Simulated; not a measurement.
## What a change does: single-point calculation on PtSe2

System: PtSe2 (3 atoms in the cell).
Method of the first run: DFT, revPBE, dispersion d3bj, plane waves, PAW, no spin polarisation.

The structure derives from an entry of the Crystallography Open Database. Text and figures count atoms from 1; the logs count them from 0 in places.

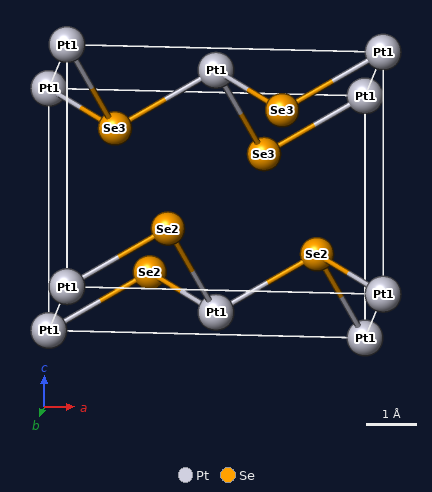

The input geometry (ball-and-stick view of the cell 2 times as large as that of the calculation, set on its symmetry axes, seen at an oblique angle; atoms are numbered from 1 in the order of the input). Near neighbours in the crystal (not all of them lie inside the picture): Pt has 6 Se at 2.42 to 2.53 Å; Se has 3 Pt at 2.42 to 2.53 Å.

The input, the first run:
```yaml
crystal:
  lattice:
    - [3.7240006046, 0.0, 0.0]
    - [-1.8620003023, 3.2250791273, 0.0]
    - [0.0, 0.0, 5.062]
  atoms:
    - { symbol: Pt, position: [0.0, 0.0, 0.0] }
    - { symbol: Se, position: [0.3193801873, 0.6387603746, 0.25] }
    - { symbol: Se, position: [0.6806198127, 0.3612396254, 0.75] }
basis:
  ecutwfc: 420
kpoints:
  mp_grid: { grid: [12, 12, 10] }
hamiltonian:
  xc: revpbe
  dispersion: d3bj
scf:
  occupations: { method: gaussian, width: 0.15 }
output:
  forces: true
  eigenvalues: true
  stress: true
```

Launched with:
```bash
dft run input.yaml --threads 2 --pin off --max-ram 5120MiB --backend cpu --events-out ev --progress --plain --runs-dir out
```

Hardware: 2 threads of Arm Neoverse V2, 24 GiB of memory available, shared host.

Output, shortened to warnings, some set-up lines, iterations and results (the first run):
```
Basis set: ecut = 420 eV, 1205 PW (Γ), exchange–correlation on 50×50×72 points (8 copies of the dense FFT grid, shifted against one another)
Symmetry: 4 space group operations
k-points: 398 of 1440
Initial density: superposition of atomic densities (neutral atoms: chi_scale 0, normalization atom), corrected by the library's trained network
[...]
SCF iter   1: F=—  HF=-23483.250731 eV  |F-HF|=—  |Δ(HF+E_count)|=         —  Δρ=2.73e-3  dr2=2.43e-3  ethr=1.77e-3  ⟨swp⟩=5.1  Hψ=45374  notcnv=0
SCF iter   2: F=—  HF=-23483.253275 eV  |F-HF|=—  |Δ(HF+E_count)|=   2.54e-3  Δρ=7.61e-4  dr2=4.83e-4  ethr=4.87e-6  ⟨swp⟩=2.0  Hψ=23508  notcnv=0
SCF iter   3: F=—  HF=-23483.253092 eV  |F-HF|=—  |Δ(HF+E_count)|=   1.82e-4  Δρ=3.16e-4  dr2=1.04e-4  ethr=9.65e-7  ⟨swp⟩=2.0  Hψ=20098  notcnv=0
SCF iter   4: F=—  HF=-23483.253062 eV  |F-HF|=—  |Δ(HF+E_count)|=   3.06e-5  Δρ=6.95e-5  dr2=3.62e-6  ethr=2.07e-7  ⟨swp⟩=2.5  Hψ=18705  notcnv=0
SCF iter   5: F=—  HF=-23483.253064 eV  |F-HF|=—  |Δ(HF+E_count)|=   2.46e-6  Δρ=1.59e-5  dr2=2.54e-7  ethr=7.23e-9  ⟨swp⟩=2.0  Hψ=20088  notcnv=0
SCF iter   6: F=-23483.253064 eV  HF=-23483.253064 eV  |F-HF|=1.01e-8  |Δ(HF+E_count)|=   7.33e-8  Δρ=5.67e-6  dr2=1.88e-8  ethr=2.00e-10  ⟨swp⟩=6.7  Hψ=51242  notcnv=0
SCF 1 converged in 6 iterations: F = -23483.253064 eV  dr2 = 1.88e-8
SCF converged after 6 iterations
Free energy (F): -23483.253064 eV
Harris-Foulkes:  -23483.253064 eV  (|F-HF|=1.01e-8)
Internal energy: -23483.245961 eV  (E = F + TS)
E sigma→0 (E₀):  -23483.249513 eV
Entropy (-TS):   -0.007103 eV (-2.368 meV/atom)
Fermi energy:    13.400164 eV
--- Per-component energies (eV) ---
  E_band       = -954.608393
  E_kinetic    = 876.576996
  E_local      = -6797.158088  (includes V_loc(G=0)·N_el)
  E_nonlocal   = -993.457823
  E_hartree    = 3154.941480
  E_xc         = -471.831766
  E_vxc        = -500.787329  (∫ρ·V_xc dr)
  E_paw        = -13295.288098  (= ΣΔE_a)
  E_vpaw       = 150.335248  (= ΣTr[D̂ρ^β])
  E_aug_tail   = -0.000984  (compensation charges beyond the density's cutoff)
  E_ewald      = -5953.834812
  E_disp       = -2.770994  (pairwise vdW)
  E_core_change = -0.421872  (= ΣΔE_core)
  E_smearing   = -0.007103  (= −TS)
  E_closure    = -0.000000  (closes the sum)
  Σ components = -23483.253064   (vs F -23483.253064, Δ=0.00e0)
--- Forces (eV/Å), atoms counted from 1 ---
  atom   1  Pt    -0.00000000     0.00000000     0.00000000
  atom   2  Se    -0.00000000     0.93755263     0.80272414
  atom   3  Se     0.00000000    -0.93755263    -0.80272414
  max |Σ_I F_I| component: 6.31e-30 eV/Å
--- Stress (GPa, compression-positive) ---
       -0.035357      -0.000000      -0.000000
       -0.000000       6.219218       5.593588
       -0.000000       5.593587       0.984161
  P = ⅓ Tr σ = 2.3893 GPa (23.893 kbar)
```

For the second run the input was changed thus:
```diff
-  xc: revpbe
+  xc: pbe
```

Predict how the results change.

The total energies belong to different methods, so their difference says nothing on which is more stable or more accurate. The pressure goes from 2.39 to 4.18 GPa. The largest force goes from 1.234 to 1.178 eV/Å. The functional changes from revPBE to PBE. The number of SCF iterations is the same.

Output, shortened to warnings, some set-up lines, iterations and results (the second run):
```
Basis set: ecut = 420 eV, 1205 PW (Γ), exchange–correlation on 50×50×72 points (8 copies of the dense FFT grid, shifted against one another)
Symmetry: 4 space group operations
k-points: 398 of 1440
Initial density: superposition of atomic densities (neutral atoms: chi_scale 0, normalization atom), corrected by the library's trained network
[...]
SCF iter   1: F=—  HF=-23463.605806 eV  |F-HF|=—  |Δ(HF+E_count)|=         —  Δρ=2.89e-3  dr2=3.79e-3  ethr=1.77e-3  ⟨swp⟩=5.1  Hψ=45348  notcnv=0
SCF iter   2: F=—  HF=-23463.607835 eV  |F-HF|=—  |Δ(HF+E_count)|=   2.03e-3  Δρ=1.62e-3  dr2=2.19e-3  ethr=7.57e-6  ⟨swp⟩=2.1  Hψ=23902  notcnv=0
SCF iter   3: F=—  HF=-23463.607332 eV  |F-HF|=—  |Δ(HF+E_count)|=   5.03e-4  Δρ=3.31e-4  dr2=6.40e-5  ethr=4.37e-6  ⟨swp⟩=2.0  Hψ=15312  notcnv=0
SCF iter   4: F=—  HF=-23463.607333 eV  |F-HF|=—  |Δ(HF+E_count)|=   4.18e-7  Δρ=4.60e-5  dr2=1.03e-6  ethr=1.28e-7  ⟨swp⟩=2.0  Hψ=21273  notcnv=0
SCF iter   5: F=—  HF=-23463.607333 eV  |F-HF|=—  |Δ(HF+E_count)|=   7.62e-7  Δρ=1.28e-5  dr2=1.88e-7  ethr=2.07e-9  ⟨swp⟩=3.0  Hψ=22097  notcnv=0
SCF iter   6: F=-23463.607333 eV  HF=-23463.607333 eV  |F-HF|=7.41e-9  |Δ(HF+E_count)|=   6.94e-9  Δρ=3.67e-6  dr2=5.52e-9  ethr=2.00e-10  ⟨swp⟩=6.4  Hψ=50906  notcnv=0
SCF 1 converged in 6 iterations: F = -23463.607333 eV  dr2 = 5.52e-9
SCF converged after 6 iterations
Free energy (F): -23463.607333 eV
Harris-Foulkes:  -23463.607333 eV  (|F-HF|=7.41e-9)
Internal energy: -23463.599921 eV  (E = F + TS)
E sigma→0 (E₀):  -23463.603627 eV
Entropy (-TS):   -0.007413 eV (-2.471 meV/atom)
Fermi energy:    13.315582 eV
--- Per-component energies (eV) ---
  E_band       = -958.568694
  E_kinetic    = 876.682751
  E_local      = -6799.829970  (includes V_loc(G=0)·N_el)
  E_nonlocal   = -990.435132
  E_hartree    = 3154.686464
  E_xc         = -471.466413
  E_vxc        = -500.969157  (∫ρ·V_xc dr)
  E_paw        = -13277.970485  (= ΣΔE_a)
  E_vpaw       = 146.609889  (= ΣTr[D̂ρ^β])
  E_aug_tail   = -0.000994  (compensation charges beyond the density's cutoff)
  E_ewald      = -5953.834812
  E_disp       = -1.431330  (pairwise vdW)
  E_smearing   = -0.007413  (= −TS)
  E_closure    = 0.000000  (closes the sum)
  Σ components = -23463.607333   (vs F -23463.607333, Δ=0.00e0)
--- Forces (eV/Å), atoms counted from 1 ---
  atom   1  Pt    -0.00000000     0.00000000     0.00000000
  atom   2  Se    -0.00000000     0.92635388     0.72810311
  atom   3  Se     0.00000000    -0.92635388    -0.72810311
  max |Σ_I F_I| component: 1.11e-16 eV/Å
--- Stress (GPa, compression-positive) ---
        1.761377      -0.000000      -0.000000
       -0.000000       7.954640       5.534327
       -0.000000       5.534328       2.837732
  P = ⅓ Tr σ = 4.1846 GPa (41.846 kbar)
```

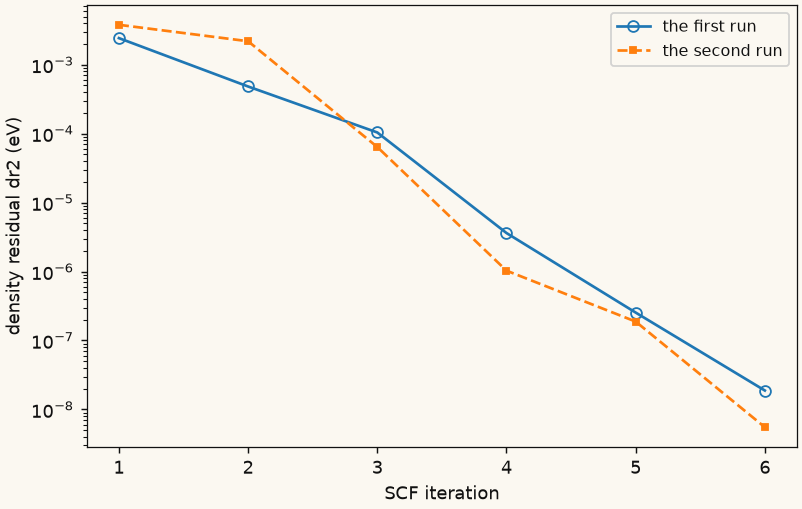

Convergence of the two runs: density residual dr2 against the SCF iteration. The first run takes 6 iterations in all, and the second run takes 6.

The two runs side by side:

```csv
quantity,the first run,the second run
outcome,converged,converged
free energy per atom (eV),−7827.7510,−7821.2024
"energy per atom, smearing taken to zero (eV)",−7827.7498,−7821.2012
gap on the mesh (eV),0.00,0.00
pressure (GPa),2.39,4.18
largest force (eV/Å),1.234,1.178
SCF iterations,6,6
irreducible k-points,398,398
plane waves at Γ,1205,1205
wall time (shared host),13 s,13 s
```

For both runs: Spin–orbit coupling is left out, which matters for Pt.
